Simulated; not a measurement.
Al16N17 (cell with a defect)

Input

```
crystal:
  lattice:
    - [4.4031742003, -4.4031742003, 4.4031742003]
    - [-4.4031742003, 4.4031742003, 4.4031742003]
    - [-4.4031742003, -4.4031742003, -4.4031742003]
  atoms:
    - { symbol: Al, position: [0.25, 0.75, 0.0] }
    - { symbol: Al, position: [0.5, 0.75, 0.75] }
    - { symbol: Al, position: [0.7386933697, 0.74289644, 0.4949267382], spin: 0.091 }
    - { symbol: Al, position: [0.0, 0.0, 1.0] }
    - { symbol: Al, position: [0.2367722353, 0.0008258202, 0.7421007244], spin: 0.091 }
    - { symbol: Al, position: [0.0167278233, 0.7717543632, 0.2661085649], spin: 0.091 }
    - { symbol: Al, position: [0.75, 0.25, 0.0] }
    - { symbol: Al, position: [0.5, 0.0, 0.5] }
    - { symbol: Al, position: [0.7627888246, -0.0001644791, 0.2712409182], spin: 0.091 }
    - { symbol: Al, position: [0.0077660047, 0.2483281484, 0.7500520229], spin: 0.091 }
    - { symbol: Al, position: [0.5, 0.5, 0.0] }
    - { symbol: Al, position: [0.265077305, 0.2501578081, 0.5056318601], spin: 0.091 }
    - { symbol: Al, position: [0.75, 0.5, 0.75] }
    - { symbol: Al, position: [0.5, 0.25, 0.25] }
    - { symbol: Al, position: [0.0, 0.5, 0.5] }
    - { symbol: Al, position: [0.25, 0.5, 0.25] }
    - { symbol: "N", position: [0.25, 0.0, 0.0] }
    - { symbol: "N", position: [0.5, 0.0, 0.75] }
    - { symbol: "N", position: [0.7461090597, -0.0127498108, 0.4900958964], spin: 0.091 }
    - { symbol: "N", position: [0.0, 0.25, 0.0] }
    - { symbol: "N", position: [0.2536272653, 0.2313718423, 0.7599185139], spin: 0.091 }
    - { symbol: "N", position: [-0.021686895, -0.0103534986, 0.23713987], spin: 0.091 }
    - { symbol: "N", position: [0.75, 0.5, 0.0] }
    - { symbol: "N", position: [0.5, 0.25, 0.5] }
    - { symbol: "N", position: [0.75, 0.25, 0.25] }
    - { symbol: "N", position: [0.0, 0.5, 0.75] }
    - { symbol: "N", position: [0.5, 0.75, 0.0] }
    - { symbol: "N", position: [0.25, 0.5, 0.5] }
    - { symbol: "N", position: [0.75, 0.75, 0.75] }
    - { symbol: "N", position: [0.5, 0.5, 0.25] }
    - { symbol: "N", position: [0.0185509569, 0.7530482369, 0.5009414673], spin: 0.091 }
    - { symbol: "N", position: [0.25, 0.75, 0.25] }
    - { symbol: "N", position: [-0.0076824245, -0.0120230171, 0.4881014698], spin: 0.091 }
  host:
    lattice:
      - [0.0, 2.2015871002, 2.2015871002]
      - [2.2015871002, 0.0, 2.2015871002]
      - [2.2015871002, 2.2015871002, 0.0]
    atoms:
      - { symbol: Al, position: [0.0, 0.0, 0.0] }
      - { symbol: "N", position: [0.75, 0.75, 0.75] }
basis:
  ecutwfc: 420
  xc_grid: 2
kpoints:
  mp_grid: { grid: [2, 2, 2], shift: [0.5, 0.5, 0.5] }
hamiltonian:
  xc: pbe
scf:
  occupations: { method: gaussian, width: 0.01 }
output:
  forces: true
  stress: false
  eigenvalues: true
  populations: true
  charged_corrections:
    defect_position: [0.0, 0.0, 0.5]
    epsilon: [[8.6591, 0.0, 0.0], [0.0, 8.6591, 0.0], [0.0, 0.0, 8.6591]]
  write_density: true
  write_potential: true
  elf: true
  volumetric_format: npy
magnetization:
  spin_polarized: true
relax:
  adjacent_minimum: "off"
  f_tol: 0.025
  max_steps: 45
```

Launched as:

```sh
dft run input.yaml --threads 4 --pin off --max-ram 10240MiB --backend cpu --events-out ev --progress --plain --runs-dir out
```

The fields are those of the run's last geometry, not of the input's.

Spin-polarised.

Method: DFT PBE, scalar-relativistic, plane waves, PAW.

In a PAW calculation such maps are meaningful between the atoms, not at the nuclei.

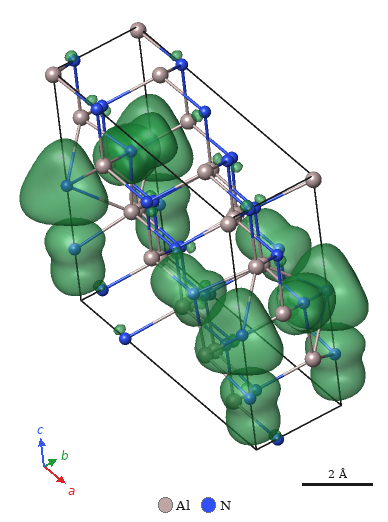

Figure 1. Isosurfaces of the spin density (up minus down) at +0.02 (green) and −0.02 e/Å³ (red), seen slightly off an axis. Sticks mark near contacts.

### Which atoms carry the moments, and with what signs?

The largest spin moments sit on N: +1.1 μB in one cell of 33 atoms, with smaller moments on other sites: N (up to +0.26 μB): with much of the spin spread outside that site. The cell of the calculation (33 atoms) carries 3.0 μB of net spin moment. Only one sign reaches the isovalue.

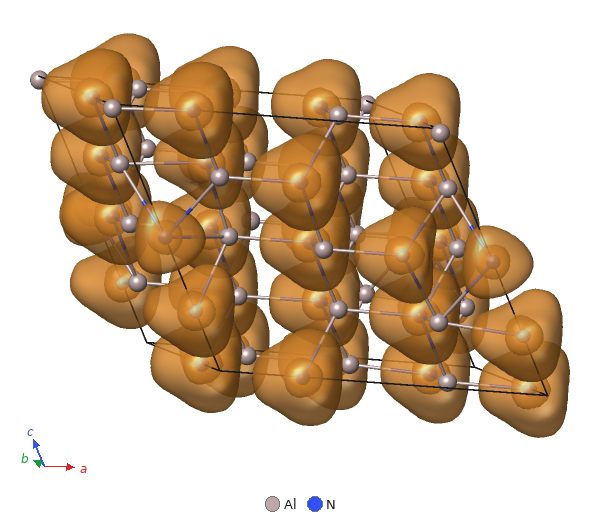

Figure 2. Isosurface of the ELF at 0.7 (orange), seen at an oblique angle. Only the valence region is drawn (cores and ρ < 0.01 e/Å³ removed). Sticks mark near contacts.

### Describe the localisation domains.

The surface consists of 16 regions on N in which the atom's valence shell and bonds are merged and one region wrapped around N (its valence shell), counted in one cell of 33 atoms. Regions shared between cells count once.


Al–N (1.83 Å): the ELF peaks at about 0.90 between the atoms: a shared but strongly polarised pair. Al–N (1.89 Å): the ELF peaks at about 0.90 in the valence shell of N, 0.8 Å from its nucleus, and is about 0.85 at the midpoint.

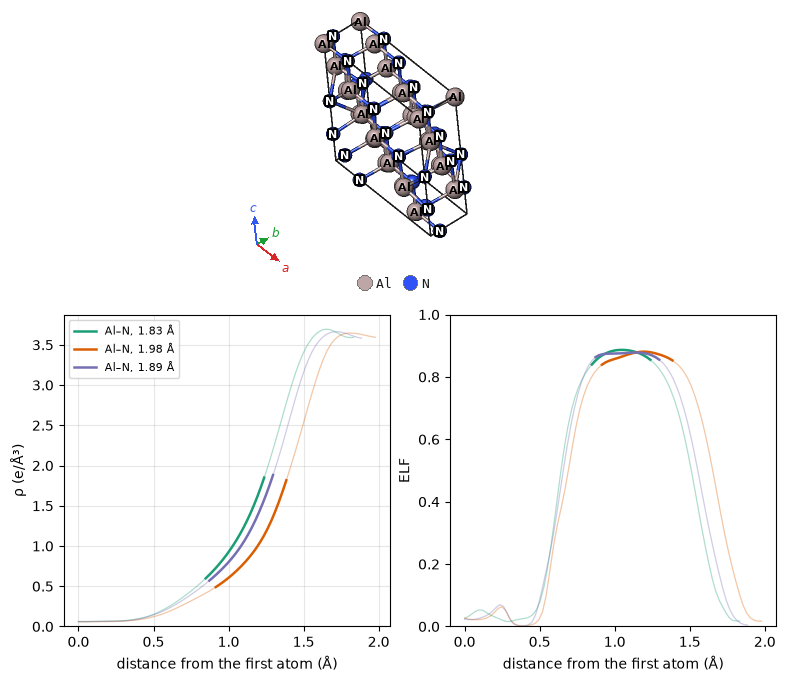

Figure 3. Valence charge density (pseudo) and ELF along straight lines between neighbouring atoms. Thin, pale parts lie inside the atomic spheres. The structure is drawn too.

### What can be read from the curves?

Al–N (1.83 Å): the density is about 0.73 e/Å³ at the midpoint; the ELF peaks at about 0.90 between the atoms (a shared but strongly polarised pair).
Al–N (1.98 Å): ρ is about 0.59 e/Å³ halfway; the ELF peaks at about 0.90 in the valence shell of N, 0.8 Å from its nucleus, and is about 0.85 at the midpoint.
Al–N (1.89 Å): ρ is about 0.69 e/Å³ halfway; the ELF peaks at about 0.90 in the valence shell of N, 0.8 Å from its nucleus, and is about 0.85 at the midpoint.

### Does the calculation give a band gap?

It is gapped, with a Kohn–Sham gap of 0.95 eV on the k-point mesh (the band edges may lie off the mesh, which would make the gap smaller).

The PBE relaxation behind this (33 atoms in its input) took 68 s (wall time) on 4 threads of Intel Xeon Platinum 8259CL (Skylake/Cascade Lake), with a peak memory of 1.1 GiB. The machine was shared with other jobs. The program was a development build.
